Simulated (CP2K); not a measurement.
**Run report: CaS, single-point calculation**

The run: single-point calculation of CaS (Fm-3m, 2 atoms in the cell). Method and program: DFT, PBE, Gaussian and plane waves, basis DZVP-MOLOPT-SR-GTH, GTH potentials (CP2K 2026.2).

The structure derives from an entry of the Crystallography Open Database. The geometry comes from this level: r2SCAN (a point of a series of volumes). It belongs to a series of runs on one base structure; here: volume +6%.

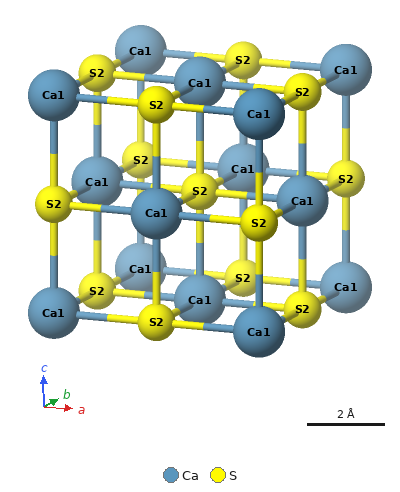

**Figure 1.** The input geometry (ball-and-stick view of the cell 4 times as large as that of the calculation, set on its symmetry axes, seen slightly off an axis; atoms are numbered from 1 in the order of the input). Near neighbours in the crystal (not all of them lie inside the picture): Ca has 6 S at 2.90 Å; S has 6 Ca at 2.90 Å.

Input
```
&GLOBAL
 PROJECT run
 RUN_TYPE ENERGY_FORCE
 PRINT_LEVEL LOW
&END GLOBAL
&FORCE_EVAL
 METHOD QS
 STRESS_TENSOR ANALYTICAL
 &DFT
  BASIS_SET_FILE_NAME BASIS_MOLOPT
  POTENTIAL_FILE_NAME GTH_POTENTIALS
  &QS
   EXTRAPOLATION USE_GUESS
  &END QS
  &MGRID
   CUTOFF 500
   REL_CUTOFF 50
  &END MGRID
  &XC
   &XC_FUNCTIONAL PBE
   &END XC_FUNCTIONAL
  &END XC
  &KPOINTS
   SCHEME MONKHORST-PACK 5 5 5
   SYMMETRY F
   FULL_GRID F
  &END KPOINTS
  &SCF
   ADDED_MOS 8
   EPS_SCF 1e-6
   MAX_SCF 80
   &DIAGONALIZATION
   &END DIAGONALIZATION
   &MIXING
    METHOD BROYDEN_MIXING
    ALPHA 0.3
   &END MIXING
   &SMEAR
    METHOD FERMI_DIRAC
    ELECTRONIC_TEMPERATURE [K] 232
   &END SMEAR
   &PRINT
    &ITERATION_INFO
    &END ITERATION_INFO
   &END PRINT
  &END SCF
 &END DFT
 &SUBSYS
  &CELL
   A 4.10658175 0.00000000 0.00000000
   B 2.05329087 3.55640412 0.00000000
   C 2.05329087 1.18546804 3.35300996
  &END CELL
  &COORD
   SCALED
   Ca -0.00000000 -0.00000000 0.00000000
   S 0.50000000 0.50000000 0.50000000
  &END COORD
  &KIND Ca
   BASIS_SET DZVP-MOLOPT-SR-GTH
   POTENTIAL GTH-PBE
  &END KIND
  &KIND S
   BASIS_SET DZVP-MOLOPT-SR-GTH
   POTENTIAL GTH-PBE
  &END KIND
 &END SUBSYS
 &PRINT
  &STRESS_TENSOR
  &END STRESS_TENSOR
  &FORCES
  &END FORCES
 &END PRINT
&END FORCE_EVAL
```

Launched with:
```bash
cp2k.psmp -i run.inp
```

Log
```
xokrjr

 CP2K| version string:                                       CP2K version 2026.2
 CP2K|            -lib tblite libvori libbqb
 CP2K| Input file name                                                   run.inp

 GLOBAL| Force Environment number                                              1
 GLOBAL| Cholesky decomposition library                                ScaLAPACK
 GLOBAL| Direct generalized diagonalization requested                          F
 GLOBAL| Matrix multiplication library                                 ScaLAPACK

 GENERATE|  Preliminary Number of Bonds generated:                             0
 GENERATE|  Achieved consistency in connectivity generation.

 *******************************************************************************
 *******************************************************************************
 **                                                                           **
 **     #####                         ##              ##                      **
 **    ##   ##            ##          ##              ##                      **
 **   ##     ##                       ##            ######                    **
 **   ##     ##  ##   ##  ##   #####  ##  ##   ####   ##    #####    #####    **
 **   ##     ##  ##   ##  ##  ##      ## ##   ##      ##   ##   ##  ##   ##   **
 **   ##  ## ##  ##   ##  ##  ##      ####     ###    ##   ######   ######    **
 **    ##  ###   ##   ##  ##  ##      ## ##      ##   ##   ##       ##        **
 **     #######   #####   ##   #####  ##  ##  ####    ##    #####   ##        **
 **           ##                                                    ##        **
 **                                                                           **
 **                                                ... make the atoms dance   **
 **                                                                           **
 **                      J. Chem. Phys. 152, 194103 (2020)                    **
 **                                                                           **
 *******************************************************************************

 TOTAL NUMBERS AND MAXIMUM NUMBERS

  Total number of            - Atomic kinds:                                   2
                             - Atoms:                                          2
                             - Shell sets:                                     2
                             - Shells:                                        11
                             - Primitive Cartesian functions:                 10
                             - Cartesian basis functions:                     29
                             - Spherical basis functions:                     27

  Maximum angular momentum of- Orbital basis functions:                        2
                             - Local part of the GTH pseudopotential:          2
                             - Non-local part of the GTH pseudopotential:      3

 SCF PARAMETERS         Density guess:                                    ATOMIC
                        --------------------------------------------------------
                        max_scf:                                              80
                        max_scf_history:                                       0
                        max_diis:                                              4
                        --------------------------------------------------------
                        eps_scf:                                        1.00E-06
                        eps_scf_history:                                0.00E+00
                        eps_diis:                                       1.00E-01
                        eps_eigval:                                     1.00E-05
                        --------------------------------------------------------
                        level_shift [a.u.]:                             0.000000
                        added MOs                                         8    0
                        --------------------------------------------------------
                        Mixing method:                            BROYDEN_MIXING
                                                charge density mixing in g-space
                        --------------------------------------------------------
                        Smear method:                                FERMI_DIRAC
                        Electronic temperature [K]:                        232.0
                        Electronic temperature [a.u.]:                  7.35E-04
                        Accuracy threshold:                             1.00E-10
                        --------------------------------------------------------
                        No outer SCF

 Extrapolation method: initial_guess

 Number of electrons:                                                         16
 Number of occupied orbitals:                                                  8
 Number of molecular orbitals:                                                16

 Number of orbital functions:                                                 27
 Number of independent orbital functions:                                     27

 SCF WAVEFUNCTION OPTIMIZATION

  ------------------------------------------------------------------------------
     1 NoMix/Diag. 0.30E+00    0.3     1.92100739       -47.1813044477 -4.72E+01
     2 Broy./Diag. 0.30E+00    0.5     0.06088717       -46.7106429318  4.71E-01
     3 Broy./Diag. 0.30E+00    0.5     0.04776078       -46.9516906769 -2.41E-01
     4 Broy./Diag. 0.30E+00    0.5     0.00936265       -47.0871522116 -1.35E-01
     5 Broy./Diag. 0.30E+00    0.5     0.00160092       -47.1091192159 -2.20E-02
     6 Broy./Diag. 0.30E+00    0.5     0.00139788       -47.0947258240  1.44E-02
     7 Broy./Diag. 0.30E+00    0.5     0.00006753       -47.0899456408  4.78E-03
     8 Broy./Diag. 0.30E+00    0.5     0.00002634       -47.0901808984 -2.35E-04
     9 Broy./Diag. 0.30E+00    0.5     0.00000063       -47.0902976757 -1.17E-04

  *** SCF run converged in     9 steps ***

  Electronic density on regular grids:        -15.9999999998        0.0000000002
  Core density on regular grids:               15.9999999989       -0.0000000011
  Total charge density on r-space grids:       -0.0000000009
  Total charge density g-space grids:          -0.0000000009

  Overlap energy of the core charge distribution:               0.00000000000000
  Self energy of the core charge distribution:                -96.51155147135613
  Core Hamiltonian energy:                                     22.39026595467497
  Hartree energy:                                              34.48525700866389
  Exchange-correlation energy:                                 -7.45426916767425
  Electronic entropic energy:                                  -0.00000000000000
  Fermi energy:                                                 0.21653137087782

  Total energy:                                               -47.09029767569152
  Total energy (extrapolated to T->0):                        -47.09029767569152

 ENERGY| Total FORCE_EVAL ( QS ) energy [hartree]            -47.090292959161943

 FORCES| Atomic forces [hartree/bohr]
 FORCES|   Atom     x               y               z               |f|
 FORCES|      1 -2.29152205E-14 -8.49783726E-15 -1.28768283E-14   2.76248670E-14
 FORCES|      2  1.10078572E-14 -2.59605134E-15  1.06438271E-14   1.55307263E-14
 FORCES| Sum    -1.19073633E-14 -1.10938886E-14 -2.23300115E-15
 FORCES| Total atomic force                                       1.64269888E-14

 STRESS| Analytical stress tensor [bar]
 STRESS|                        x                   y                   z
 STRESS|      x       -1.94987802983E+04   1.32500124195E-01   9.36917332338E-02
 STRESS|      y        1.32500124195E-01  -1.94989331029E+04   5.38811328778E-02
 STRESS|      z        9.36917332338E-02   5.38811328778E-02  -1.94989712322E+04
 STRESS| 1/3 Trace                                            -1.94988948778E+04
 STRESS| Determinant                                          -7.41361440253E+12

 STRESS| Eigenvectors and eigenvalues of the analytical stress tensor [bar]
 STRESS|                        1                   2                   3
 STRESS| Eigenvalues  -1.94990097730E+04  -1.94990093218E+04  -1.94986655386E+04
 STRESS|      x          -0.577202747857      0.014622403504      0.816469946282
 STRESS|      y           0.651829658271     -0.594015233777      0.471448829290
 STRESS|      z           0.491889301026      0.804320885814      0.333335908926
```

Key numbers

```tsv
quantity	value
outcome	converged
space group (tolerance 0.01 Å)	Fm-3m (225)
free energy	−1281.3921 eV
pressure	−1.95 GPa
largest force (length of the vector)	under 0.001 eV/Å
hardware	2 threads of Arm Neoverse V2, 24 GiB of memory available, shared host
wall time	5.4 s (CPU time 9.3 s)
peak memory	0.28 GiB
```
